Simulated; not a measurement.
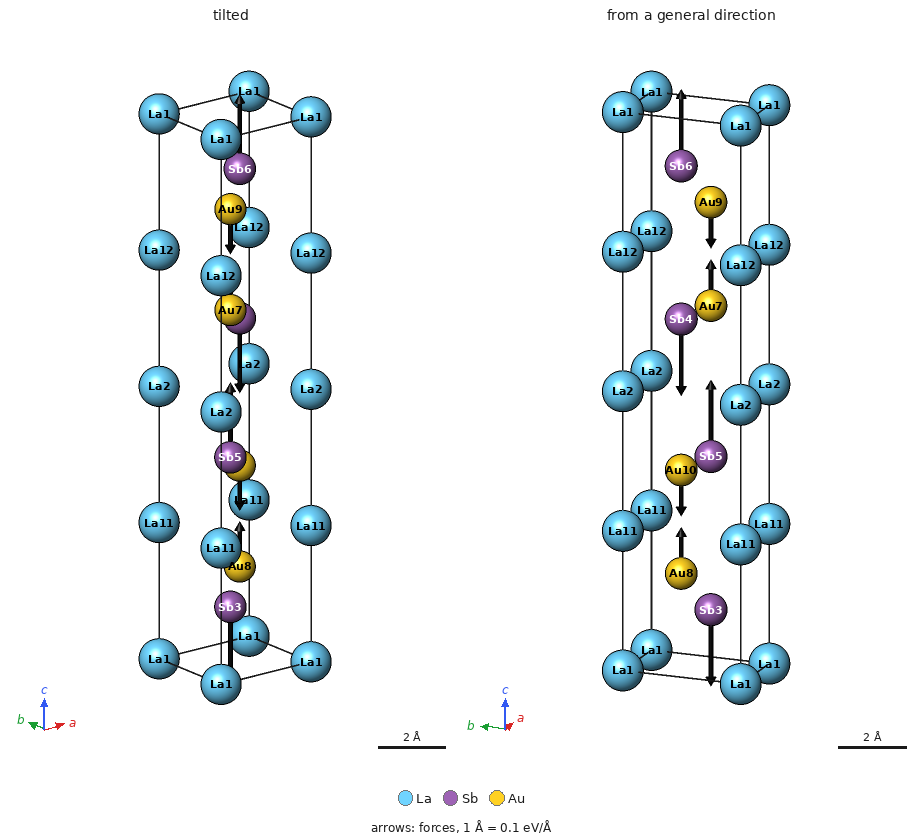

The figure gives a spheres-only picture of the atoms, viewed slightly off an axis and from a general direction. The simulation cell is outlined; an atom on or near a face, edge or corner is repeated at each equivalent position. The arrows are the computed forces on the atoms.

System: LaSbAu. All computed values are from DFT, PAW plane waves, r2SCAN. Settings: plane waves to 500 eV, k-points on a 9×9×2 grid, Fermi-Dirac smearing of 0.1 eV, no spin polarisation.

Do the forces show a relaxed structure?

Answer. No. The atoms still feel forces of up to about 0.18 eV/Å, above a usual threshold of 0.01 to 0.03 eV/Å.

Where does the largest force act?

Answer. All Sb atoms, about 0.18 eV/Å.

Note that this is a measured structure from the Crystallography Open Database, scaled to 97.8 % of the listed volume, and that it hasn't been relaxed. It went into a calculation with the program.

Run time: the run behind this (12 atoms in its input) took 3.6 min of wall time on one thread (processor not recorded). The program was a development build.
